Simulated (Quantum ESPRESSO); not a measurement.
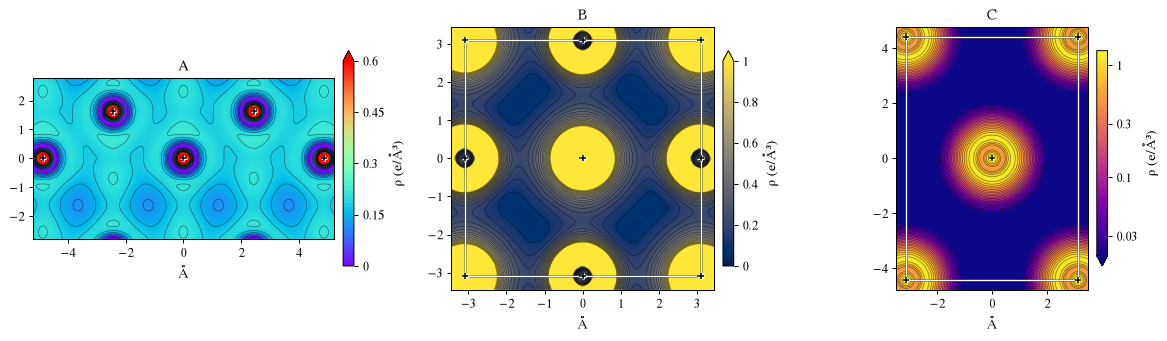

The valence pseudo-density of 3 systems, each on a plane through atoms (crosses mark nuclei in the plane).

These are results of Kohn-Sham DFT of a periodic cell, PBEsol, GBRV 1.5 PBEsol (Quantum ESPRESSO), not measurements.

System 1: Al, the (110) plane of the conventional cell. Space group P6₃/mmc; a structure from a database of computed crystals, not necessarily the ambient phase.

```cif
data_structure
_symmetry_space_group_name_H-M 'P 1'
_symmetry_Int_Tables_number 1
_cell_length_a 2.8125
_cell_length_b 2.8125
_cell_length_c 4.8669
_cell_angle_alpha 90.000
_cell_angle_beta 90.000
_cell_angle_gamma 120.000
_cell_volume 33.34
loop_
_atom_site_label
_atom_site_type_symbol
_atom_site_fract_x
_atom_site_fract_y
_atom_site_fract_z
_atom_site_occupancy
Al1 Al 0.33333 0.66667 0.25000 1
Al2 Al 0.66667 0.33333 0.75000 1
```

System 2: YSb, the (010) plane of the conventional cell. Space group Fm-3m; computed pressure about −2 GPa in this cell.

```
CELL_PARAMETERS angstrom
6.19000 0.00000 0.00000
0.00000 6.19000 0.00000
0.00000 0.00000 6.19000
ATOMIC_POSITIONS crystal
Sb 0.00000 0.00000 0.00000
Sb 0.50000 0.50000 0.00000
Sb 0.50000 0.00000 0.50000
Sb 0.00000 0.50000 0.50000
Y 0.50000 0.00000 0.00000
Y 0.00000 0.50000 0.00000
Y 0.00000 0.00000 0.50000
Y 0.50000 0.50000 0.50000
```

System 3: Cs, the (11̄0) plane of the conventional cell. Space group Im-3m; a structure from a database of computed crystals, not necessarily the ambient phase.

```yaml
crystal:
  lattice:
    - [6.25693, 0.00000, 0.00000]
    - [0.00000, 6.25693, 0.00000]
    - [0.00000, 0.00000, 6.25693]
  atoms:
    - { symbol: Cs, position: [0.00000, 0.00000, 0.00000] }
    - { symbol: Cs, position: [0.50000, 0.50000, 0.50000] }
```

### Which map belongs to which system?

Panel A is system 1, Al: the plane holds Al. Al–Al (2.93 Å): ρ at the midpoint is about 0.18 e/Å³. Panel B is system 2, YSb: the plane holds Sb and Y. Y–Sb (3.10 Å): ρ at the midpoint is about 0.22 e/Å³. Panel C is system 3, Cs: the plane holds Cs. Cs–Cs (5.42 Å): ρ at the midpoint is about 0.01 e/Å³.

Run times: 3 timed runs behind this (PBEsol single point) needed 6.5 to 18 s of wall time each, on 2 MPI ranks of Arm Neoverse V1 or Arm Neoverse V2. The hosts were shared with other jobs, which can slow a run. Quantum ESPRESSO was version 7.5.
